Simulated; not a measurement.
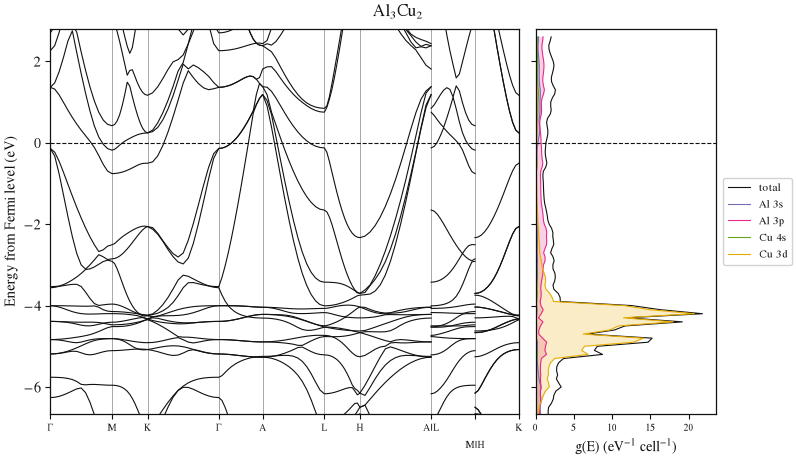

Band structure and density of states. Energies are counted from the Fermi level. The partial curves are projected on Löwdin-orthogonalised atomic shells.

System: Al₃Cu₂, space group P-3m1, 5 atoms in the cell.

```cif
data_structure
_symmetry_space_group_name_H-M 'P-3m1'
_symmetry_Int_Tables_number 164
_cell_length_a 4.1427
_cell_length_b 4.1427
_cell_length_c 5.0403
_cell_angle_alpha 90.000
_cell_angle_beta 90.000
_cell_angle_gamma 120.000
_cell_volume 74.91
loop_
_atom_site_label
_atom_site_type_symbol
_atom_site_symmetry_multiplicity
_atom_site_Wyckoff_symbol
_atom_site_fract_x
_atom_site_fract_y
_atom_site_fract_z
_atom_site_occupancy
Al1 Al 1 a 0.00000 0.00000 0.00000 1
Al2 Al 2 d 0.33333 0.66667 0.35119 1
Cu1 Cu 2 d 0.33333 0.66667 0.84018 1
```

Computed with an electronic-structure code: DFT LDA, scalar-relativistic, plane waves, PAW, no spin polarisation, 12×12×8 k mesh, 420 eV cutoff.

Does this material conduct, going by its bands?

Answer. A metal: 5 bands cross the Fermi level along this path.

Where is the tallest peak in the window, and which states make it?

Answer. The tallest peak in the window is at −4.2 eV; by projected weight it is Cu 3d almost alone.

Where is the centre of the Cu 3d band?

Answer. Over the range shown, the centre of the Cu 3d weight lies 4.3 eV below the Fermi level, and the shell is essentially full.

Which levels at M lie nearest to the Fermi level?

Answer. At M the nearest levels lie 0.18 eV below and 0.42 eV above the Fermi level.

The cell is at −7 GPa in this functional.

Time and hardware: the LDA single point behind this (5 atoms in its input) needed 1.9 min of wall time on one thread (processor not recorded). The program was a development build.
